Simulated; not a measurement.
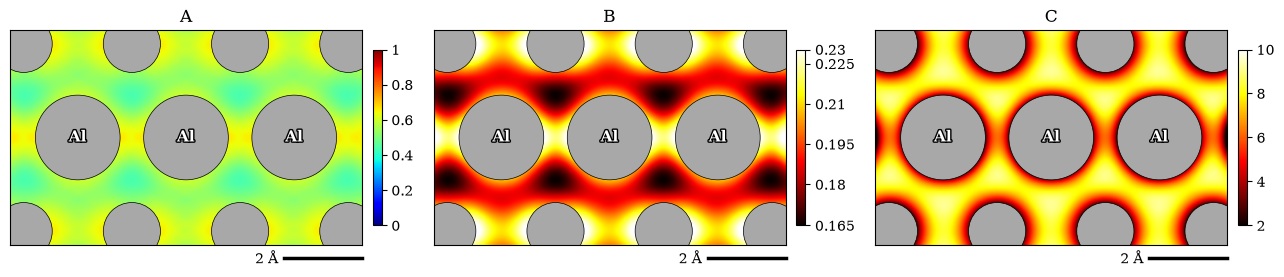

Al: 3 fields on the (100) plane of the conventional cell, with unlabelled colour scales. Grey discs cover the atomic cores.

Space group P6₃/mmc; a cell that goes back to a database of computed crystals (as listed there, or changed since), not necessarily the ambient phase.

These are results of Kohn-Sham DFT of a periodic cell, PBEsol, built-in PAW, not measurements.

```
Al
1.0
     2.77444    0.00000    0.00000
    -1.38722    2.40274    0.00000
     0.00000    0.00000    4.80107
Al
2
Direct
  0.33333 0.66667 0.25000
  0.66667 0.33333 0.75000
```

The panels show electron localisation function, electrostatic potential energy of an electron and valence pseudo-density in some order. Assign them.

Panel A: electron localisation function. Panel B: valence pseudo-density. Panel C: electrostatic potential energy of an electron (low next to the atoms, rising into the space between them). From the grid: Al–Al (2.77 Å): ρ at the midpoint is about 0.22 e/Å³; the ELF peaks at about 0.65 between the atoms.

A run of the PBEsol single point behind this (2 atoms in its input) took 1 s of wall time on one thread of Intel Xeon at 2.3 GHz, with a peak memory of 0.31 GiB. The host was shared, so the time is rough. The program was a development build.
